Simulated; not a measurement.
# HfN: single-point calculation (part 2 of 3)

Continued. System: HfN (2 atoms in the cell). Method: DFT, PBE, paw_fr, spin-orbit coupling; cutoff 420 eV, 10×10×10 k-mesh, Fermi–Dirac smearing of 0.03 eV. The structure derives from an entry of the Crystallography Open Database. Some settings of this run were made unusual or wrong on purpose.

Geometry of the input (Å; fractional positions):
```
0.0000  2.2590  2.2590
2.2590  0.0000  2.2590
2.2590  2.2590  0.0000
Hf 0.0000  0.0000  0.0000
N  0.5000  0.5000  0.5000
```

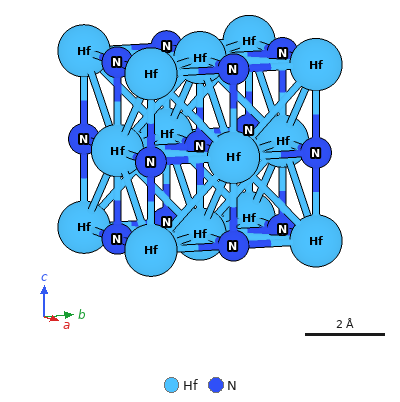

The structure as given in the input (ball-and-stick view of the cell 4 times as large as that of the calculation, set on its symmetry axes, seen slightly off an axis). An atom can appear more than once, as a periodic image.

## The program's output, continued
```
SCF iter   1: F=—  HF=-16127.326681 eV  |F-HF|=—  |Δ(HF+E_count)|=         —  Δρ=4.89e-2  dr2=3.21e-1  dr2_m=0.00e0 (ungated)  ethr=3.10e-3  |M|=0.00e0 ∫|m|=0.00e0 μB  |m|>n=0.0e0 m-floor=0.0e0 τ_xc=0.0e0  β_m=0.01  ⟨swp⟩=5.9  Hψ=3839  notcnv=0
preconditioner: auto → Kerker (q_TF=auto, 2.866 Å⁻¹)  [metal: Δε(μ)=0.058 eV  Ē_g=19.087 eV  σ=0.030 eV  W_gap=0.45  n_scr=14 (ndim 1)  ℏωp=41.6 eV  f_vac=0.000  D(μ)=0.83/eV (n_scr^D=8)]
spin=Noncollinear: Kerker preconditioning applied to the charge; magnetization (m_x, m_y, m_z) channels mix plain (no charge-response kernel on spin).
SCF iter   2: F=—  HF=-16127.326230 eV  |F-HF|=—  |Δ(HF+E_count)|=   4.50e-4  Δρ=4.87e-2  dr2=3.17e-1  dr2_m=0.00e0 (ungated)  ethr=1.04e-3  |M|=0.00e0 ∫|m|=0.00e0 μB  |m|>n=0.0e0 m-floor=0.0e0 τ_xc=0.0e0  β_m=0.01  ⟨swp⟩=1.0  Hψ=1130  notcnv=0  defer=6
SCF iter   3: F=—  HF=-16127.325769 eV  |F-HF|=—  |Δ(HF+E_count)|=   4.61e-4  Δρ=4.85e-2  dr2=3.14e-1  dr2_m=0.00e0 (ungated)  ethr=1.02e-3  |M|=0.00e0 ∫|m|=0.00e0 μB  |m|>n=0.0e0 m-floor=0.0e0 τ_xc=0.0e0  β_m=0.01  ⟨swp⟩=1.0  Hψ=871  notcnv=0  defer=6
SCF iter   4: F=—  HF=-16127.325318 eV  |F-HF|=—  |Δ(HF+E_count)|=   4.51e-4  Δρ=4.82e-2  dr2=3.10e-1  dr2_m=0.00e0 (ungated)  ethr=1.01e-3  |M|=0.00e0 ∫|m|=0.00e0 μB  |m|>n=0.0e0 m-floor=0.0e0 τ_xc=0.0e0  β_m=0.01  ⟨swp⟩=1.0  Hψ=871  notcnv=0  defer=6
SCF iter   5: F=—  HF=-16127.324875 eV  |F-HF|=—  |Δ(HF+E_count)|=   4.42e-4  Δρ=4.80e-2  dr2=3.07e-1  dr2_m=0.00e0 (ungated)  ethr=1.00e-3  |M|=0.00e0 ∫|m|=0.00e0 μB  |m|>n=0.0e0 m-floor=0.0e0 τ_xc=0.0e0  β_m=0.01  ⟨swp⟩=1.0  Hψ=871  notcnv=0  defer=6
SCF iter   6: F=—  HF=-16127.324437 eV  |F-HF|=—  |Δ(HF+E_count)|=   4.39e-4  Δρ=4.78e-2  dr2=3.04e-1  dr2_m=0.00e0 (ungated)  ethr=9.91e-4  |M|=0.00e0 ∫|m|=0.00e0 μB  |m|>n=0.0e0 m-floor=0.0e0 τ_xc=0.0e0  β_m=0.01  ⟨swp⟩=1.0  Hψ=872  notcnv=0  defer=6
SCF iter   7: F=—  HF=-16127.324007 eV  |F-HF|=—  |Δ(HF+E_count)|=   4.30e-4  Δρ=4.76e-2  dr2=3.01e-1  dr2_m=0.00e0 (ungated)  ethr=9.81e-4  |M|=0.00e0 ∫|m|=0.00e0 μB  |m|>n=0.0e0 m-floor=0.0e0 τ_xc=0.0e0  β_m=0.01  ⟨swp⟩=1.0  Hψ=871  notcnv=0  defer=6
SCF iter   8: F=—  HF=-16127.323584 eV  |F-HF|=—  |Δ(HF+E_count)|=   4.23e-4  Δρ=4.74e-2  dr2=2.98e-1  dr2_m=0.00e0 (ungated)  ethr=9.70e-4  |M|=0.00e0 ∫|m|=0.00e0 μB  |m|>n=0.0e0 m-floor=0.0e0 τ_xc=0.0e0  β_m=0.01  ⟨swp⟩=1.0  Hψ=871  notcnv=0  defer=6
SCF iter   9: F=—  HF=-16127.323171 eV  |F-HF|=—  |Δ(HF+E_count)|=   4.14e-4  Δρ=4.72e-2  dr2=2.95e-1  dr2_m=0.00e0 (ungated)  ethr=9.60e-4  |M|=0.00e0 ∫|m|=0.00e0 μB  |m|>n=0.0e0 m-floor=0.0e0 τ_xc=0.0e0  β_m=0.01  ⟨swp⟩=1.0  Hψ=871  notcnv=0  defer=6
SCF iter  10: F=—  HF=-16127.322760 eV  |F-HF|=—  |Δ(HF+E_count)|=   4.10e-4  Δρ=4.70e-2  dr2=2.92e-1  dr2_m=0.00e0 (ungated)  ethr=9.50e-4  |M|=0.00e0 ∫|m|=0.00e0 μB  |m|>n=0.0e0 m-floor=0.0e0 τ_xc=0.0e0  β_m=0.01  ⟨swp⟩=1.0  Hψ=872  notcnv=0  defer=6
SCF iter  11: F=—  HF=-16127.322357 eV  |F-HF|=—  |Δ(HF+E_count)|=   4.03e-4  Δρ=4.68e-2  dr2=2.89e-1  dr2_m=0.00e0 (ungated)  ethr=9.41e-4  |M|=0.00e0 ∫|m|=0.00e0 μB  |m|>n=0.0e0 m-floor=0.0e0 τ_xc=0.0e0  β_m=0.01  ⟨swp⟩=1.0  Hψ=871  notcnv=0  defer=6
SCF iter  12: F=—  HF=-16127.321963 eV  |F-HF|=—  |Δ(HF+E_count)|=   3.94e-4  Δρ=4.66e-2  dr2=2.86e-1  dr2_m=0.00e0 (ungated)  ethr=9.31e-4  |M|=0.00e0 ∫|m|=0.00e0 μB  |m|>n=0.0e0 m-floor=0.0e0 τ_xc=0.0e0  β_m=0.01  ⟨swp⟩=1.0  Hψ=871  notcnv=0  defer=6
SCF iter  13: F=—  HF=-16127.321574 eV  |F-HF|=—  |Δ(HF+E_count)|=   3.90e-4  Δρ=4.64e-2  dr2=2.83e-1  dr2_m=0.00e0 (ungated)  ethr=9.21e-4  |M|=0.00e0 ∫|m|=0.00e0 μB  |m|>n=0.0e0 m-floor=0.0e0 τ_xc=0.0e0  β_m=0.01  ⟨swp⟩=1.0  Hψ=872  notcnv=0  defer=6
SCF iter  14: F=—  HF=-16127.321192 eV  |F-HF|=—  |Δ(HF+E_count)|=   3.82e-4  Δρ=4.62e-2  dr2=2.80e-1  dr2_m=0.00e0 (ungated)  ethr=9.12e-4  |M|=0.00e0 ∫|m|=0.00e0 μB  |m|>n=0.0e0 m-floor=0.0e0 τ_xc=0.0e0  β_m=0.01  ⟨swp⟩=1.0  Hψ=871  notcnv=0  defer=6
SCF iter  15: F=—  HF=-16127.320818 eV  |F-HF|=—  |Δ(HF+E_count)|=   3.74e-4  Δρ=4.60e-2  dr2=2.77e-1  dr2_m=0.00e0 (ungated)  ethr=9.03e-4  |M|=0.00e0 ∫|m|=0.00e0 μB  |m|>n=0.0e0 m-floor=0.0e0 τ_xc=0.0e0  β_m=0.01  ⟨swp⟩=1.0  Hψ=871  notcnv=0  defer=6
SCF iter  16: F=—  HF=-16127.320446 eV  |F-HF|=—  |Δ(HF+E_count)|=   3.72e-4  Δρ=4.58e-2  dr2=2.74e-1  dr2_m=0.00e0 (ungated)  ethr=8.93e-4  |M|=0.00e0 ∫|m|=0.00e0 μB  |m|>n=0.0e0 m-floor=0.0e0 τ_xc=0.0e0  β_m=0.01  ⟨swp⟩=1.0  Hψ=872  notcnv=0  defer=6
SCF iter  17: F=—  HF=-16127.320081 eV  |F-HF|=—  |Δ(HF+E_count)|=   3.65e-4  Δρ=4.56e-2  dr2=2.71e-1  dr2_m=0.00e0 (ungated)  ethr=8.84e-4  |M|=0.00e0 ∫|m|=0.00e0 μB  |m|>n=0.0e0 m-floor=0.0e0 τ_xc=0.0e0  β_m=0.01  ⟨swp⟩=1.0  Hψ=871  notcnv=0  defer=6
SCF iter  18: F=—  HF=-16127.319726 eV  |F-HF|=—  |Δ(HF+E_count)|=   3.55e-4  Δρ=4.54e-2  dr2=2.69e-1  dr2_m=0.00e0 (ungated)  ethr=8.75e-4  |M|=0.00e0 ∫|m|=0.00e0 μB  |m|>n=0.0e0 m-floor=0.0e0 τ_xc=0.0e0  β_m=0.01  ⟨swp⟩=1.0  Hψ=871  notcnv=0  defer=6
SCF iter  19: F=—  HF=-16127.319371 eV  |F-HF|=—  |Δ(HF+E_count)|=   3.55e-4  Δρ=4.52e-2  dr2=2.66e-1  dr2_m=0.00e0 (ungated)  ethr=8.66e-4  |M|=0.00e0 ∫|m|=0.00e0 μB  |m|>n=0.0e0 m-floor=0.0e0 τ_xc=0.0e0  β_m=0.01  ⟨swp⟩=1.0  Hψ=872  notcnv=0  defer=6
SCF iter  20: F=—  HF=-16127.319025 eV  |F-HF|=—  |Δ(HF+E_count)|=   3.47e-4  Δρ=4.50e-2  dr2=2.63e-1  dr2_m=0.00e0 (ungated)  ethr=8.58e-4  |M|=0.00e0 ∫|m|=0.00e0 μB  |m|>n=0.0e0 m-floor=0.0e0 τ_xc=0.0e0  β_m=0.01  ⟨swp⟩=1.0  Hψ=871  notcnv=0  defer=6
SCF iter  21: F=—  HF=-16127.318685 eV  |F-HF|=—  |Δ(HF+E_count)|=   3.39e-4  Δρ=4.48e-2  dr2=2.60e-1  dr2_m=0.00e0 (ungated)  ethr=8.49e-4  |M|=0.00e0 ∫|m|=0.00e0 μB  |m|>n=0.0e0 m-floor=0.0e0 τ_xc=0.0e0  β_m=0.01  ⟨swp⟩=1.0  Hψ=871  notcnv=0  defer=6
SCF iter  22: F=—  HF=-16127.318349 eV  |F-HF|=—  |Δ(HF+E_count)|=   3.36e-4  Δρ=4.46e-2  dr2=2.58e-1  dr2_m=0.00e0 (ungated)  ethr=8.40e-4  |M|=0.00e0 ∫|m|=0.00e0 μB  |m|>n=0.0e0 m-floor=0.0e0 τ_xc=0.0e0  β_m=0.01  ⟨swp⟩=1.0  Hψ=872  notcnv=0  defer=6
SCF iter  23: F=—  HF=-16127.318019 eV  |F-HF|=—  |Δ(HF+E_count)|=   3.30e-4  Δρ=4.44e-2  dr2=2.55e-1  dr2_m=0.00e0 (ungated)  ethr=8.32e-4  |M|=0.00e0 ∫|m|=0.00e0 μB  |m|>n=0.0e0 m-floor=0.0e0 τ_xc=0.0e0  β_m=0.01  ⟨swp⟩=1.0  Hψ=871  notcnv=0  defer=6
SCF iter  24: F=—  HF=-16127.317696 eV  |F-HF|=—  |Δ(HF+E_count)|=   3.23e-4  Δρ=4.42e-2  dr2=2.53e-1  dr2_m=0.00e0 (ungated)  ethr=8.23e-4  |M|=0.00e0 ∫|m|=0.00e0 μB  |m|>n=0.0e0 m-floor=0.0e0 τ_xc=0.0e0  β_m=0.01  ⟨swp⟩=1.0  Hψ=871  notcnv=0  defer=6
SCF iter  25: F=—  HF=-16127.317375 eV  |F-HF|=—  |Δ(HF+E_count)|=   3.21e-4  Δρ=4.40e-2  dr2=2.50e-1  dr2_m=0.00e0 (ungated)  ethr=8.15e-4  |M|=0.00e0 ∫|m|=0.00e0 μB  |m|>n=0.0e0 m-floor=0.0e0 τ_xc=0.0e0  β_m=0.01  ⟨swp⟩=1.0  Hψ=872  notcnv=0  defer=6
SCF iter  26: F=—  HF=-16127.317061 eV  |F-HF|=—  |Δ(HF+E_count)|=   3.13e-4  Δρ=4.38e-2  dr2=2.48e-1  dr2_m=0.00e0 (ungated)  ethr=8.07e-4  |M|=0.00e0 ∫|m|=0.00e0 μB  |m|>n=0.0e0 m-floor=0.0e0 τ_xc=0.0e0  β_m=0.01  ⟨swp⟩=1.0  Hψ=871  notcnv=0  defer=6
SCF iter  27: F=—  HF=-16127.316754 eV  |F-HF|=—  |Δ(HF+E_count)|=   3.07e-4  Δρ=4.36e-2  dr2=2.45e-1  dr2_m=0.00e0 (ungated)  ethr=7.99e-4  |M|=0.00e0 ∫|m|=0.00e0 μB  |m|>n=0.0e0 m-floor=0.0e0 τ_xc=0.0e0  β_m=0.01  ⟨swp⟩=1.0  Hψ=871  notcnv=0  defer=6
SCF iter  28: F=—  HF=-16127.316448 eV  |F-HF|=—  |Δ(HF+E_count)|=   3.06e-4  Δρ=4.35e-2  dr2=2.43e-1  dr2_m=0.00e0 (ungated)  ethr=7.91e-4  |M|=0.00e0 ∫|m|=0.00e0 μB  |m|>n=0.0e0 m-floor=0.0e0 τ_xc=0.0e0  β_m=0.01  ⟨swp⟩=1.0  Hψ=872  notcnv=0  defer=6
SCF iter  29: F=—  HF=-16127.316150 eV  |F-HF|=—  |Δ(HF+E_count)|=   2.97e-4  Δρ=4.33e-2  dr2=2.40e-1  dr2_m=0.00e0 (ungated)  ethr=7.83e-4  |M|=0.00e0 ∫|m|=0.00e0 μB  |m|>n=0.0e0 m-floor=0.0e0 τ_xc=0.0e0  β_m=0.01  ⟨swp⟩=1.0  Hψ=871  notcnv=0  defer=6
SCF iter  30: F=—  HF=-16127.315856 eV  |F-HF|=—  |Δ(HF+E_count)|=   2.94e-4  Δρ=4.31e-2  dr2=2.38e-1  dr2_m=0.00e0 (ungated)  ethr=7.75e-4  |M|=0.00e0 ∫|m|=0.00e0 μB  |m|>n=0.0e0 m-floor=0.0e0 τ_xc=0.0e0  β_m=0.01  ⟨swp⟩=1.0  Hψ=871  notcnv=0  defer=6
SCF iter  31: F=—  HF=-16127.315558 eV  |F-HF|=—  |Δ(HF+E_count)|=   2.98e-4  Δρ=4.29e-2  dr2=2.36e-1  dr2_m=0.00e0 (ungated)  ethr=3.23e-6  |M|=0.00e0 ∫|m|=0.00e0 μB  |m|>n=0.0e0 m-floor=0.0e0 τ_xc=0.0e0  ⟨swp⟩=4.1  Hψ=2785  notcnv=0
Mixer restart at iter 31: flushing history
iteration 31: the SCF's residuals had fallen too slowly under its mixing. It goes on by minimising its free energy, and can end on another state than longer mixing would; under `scf.algorithm: density_mixing` no SCF does so, but by `scf.convergence.dm_fallback`
SCF iter  32: F=—  HF=-16127.300761 eV  |F-HF|=—  |Δ(HF+E_count)|=   1.48e-2  Δρ=8.09e-3  dr2=1.18e-2  dr2_m=0.00e0 (ungated)  ethr=3.23e-6  |M|=0.00e0 ∫|m|=0.00e0 μB  |m|>n=0.0e0 m-floor=0.0e0 τ_xc=0.0e0  ⟨swp⟩=4.7  Hψ=7443  notcnv=0
SCF iter  33: F=—  HF=-16127.297425 eV  |F-HF|=—  |Δ(HF+E_count)|=   3.34e-3  Δρ=1.42e-3  dr2=3.69e-4  dr2_m=0.00e0 (ungated)  ethr=3.23e-6  |M|=0.00e0 ∫|m|=0.00e0 μB  |m|>n=0.0e0 m-floor=0.0e0 τ_xc=0.0e0  ⟨swp⟩=4.6  Hψ=6766  notcnv=0
SCF iter  34: F=—  HF=-16127.297128 eV  |F-HF|=—  |Δ(HF+E_count)|=   2.96e-4  Δρ=4.42e-4  dr2=4.52e-5  dr2_m=0.00e0 (ungated)  ethr=1.19e-6  |M|=0.00e0 ∫|m|=0.00e0 μB  |m|>n=0.0e0 m-floor=0.0e0 τ_xc=0.0e0  ⟨swp⟩=3.6  Hψ=5593  notcnv=0
SCF iter  35: F=—  HF=-16127.297117 eV  |F-HF|=—  |Δ(HF+E_count)|=   1.18e-5  Δρ=4.06e-5  dr2=2.46e-7  dr2_m=0.00e0 (ungated)  ethr=1.46e-7  |M|=0.00e0 ∫|m|=0.00e0 μB  |m|>n=0.0e0 m-floor=0.0e0 τ_xc=0.0e0  ⟨swp⟩=3.8  Hψ=4772  notcnv=0
SCF iter  36: F=—  HF=-16127.297116 eV  |F-HF|=—  |Δ(HF+E_count)|=   3.97e-7  Δρ=1.93e-5  dr2=8.24e-8  dr2_m=0.00e0 (ungated)  ethr=3.23e-10  |M|=0.00e0 ∫|m|=0.00e0 μB  |m|>n=0.0e0 m-floor=0.0e0 τ_xc=0.0e0  ⟨swp⟩=3.3  Hψ=4420  notcnv=0
SCF iter  37: F=-16127.297116 eV  HF=-16127.297116 eV  |F-HF|=1.44e-9  |Δ(HF+E_count)|=   2.07e-8  Δρ=1.38e-6  dr2=2.78e-10  dr2_m=0.00e0 (ungated)  ethr=2.66e-10  |M|=0.00e0 ∫|m|=0.00e0 μB  |m|>n=0.0e0 m-floor=0.0e0 τ_xc=0.0e0  ⟨swp⟩=3.3  Hψ=4149  notcnv=0
SCF iter  38: F=-16127.297116 eV  HF=-16127.297116 eV  |F-HF|=1.44e-9  |Δ(HF+E_count)|=    0.00e0  Δρ=1.37e-6  dr2=2.78e-10  dr2_m=0.00e0 (ungated)  ethr=1.00e-12  |M|=0.00e0 ∫|m|=0.00e0 μB  |m|>n=0.0e0 m-floor=0.0e0 τ_xc=0.0e0  ⟨swp⟩=1.7  Hψ=4842  notcnv=0
SCF 1 converged in 38 iterations: F = -16127.297116 eV  dr2 = 2.78e-10
  greatest PAW one-centre occupation: 0.998 electrons in one spin orbital (limit 2), on the Hf atom at site 0 (counted from 0), in its partial waves of l = 0
```

The run behind this (2 atoms in its input) needed 66 s of wall time on one thread of Arm Neoverse V1, with a peak memory of 0.67 GiB. Launch command: `dft run input.yaml --threads 1 --pin off --max-ram 2048MiB --backend cpu --events-out ev --progress --plain --runs-dir out`. The host was shared with other jobs. The program was a development build.
